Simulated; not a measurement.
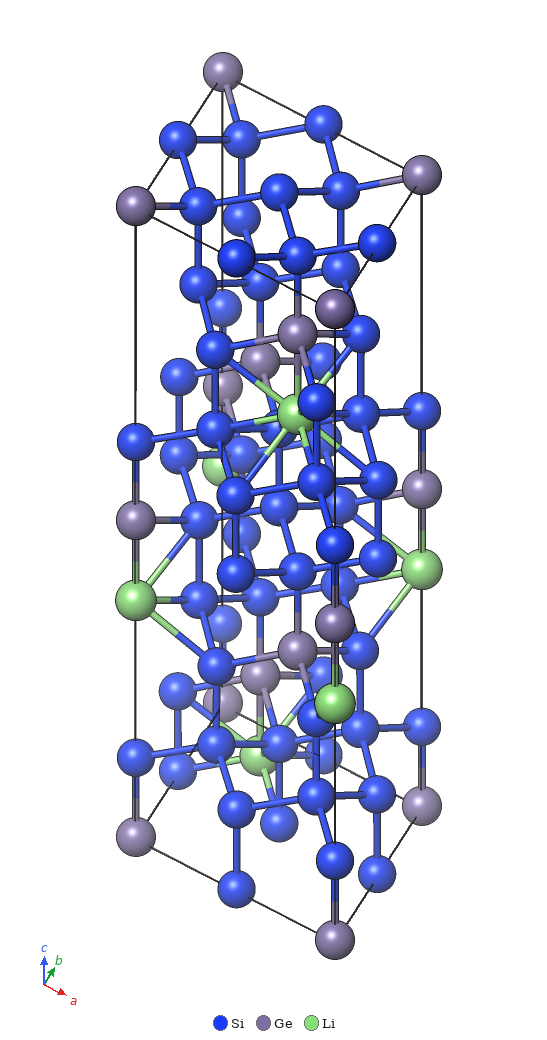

The crystal in a ball-and-stick representation, seen from a general direction. The frame is the conventional unit cell; atoms at its boundary are shown with their periodic copies.

The bonds drawn are Ge–Li up to 2.73 Å, Ge–Si up to 3.00 Å, Li–Si up to 3.11 Å, Si–Si up to 2.58 Å (cut-off distances).

The composition is LiSi₁₄Ge₂.

> How many neighbours does Li have, and of what kind?

Nine Si and one Ge.

> What extended units do the bonds make?

The bonds build a three-dimensional framework.

The structure was taken from a structure listed in the Materials Project, repeated into a supercell with a point defect put in. Later steps of the study changed the cell or its atoms. A calculation with the program used it as input.

Cost: the PBE path search behind this (17 atoms in its input) needed 8.1 min (wall time) on 4 threads of Intel Xeon Platinum 8259CL (Skylake/Cascade Lake), with a peak memory of 1.7 GiB. The host was shared with other jobs. The program was a development build.
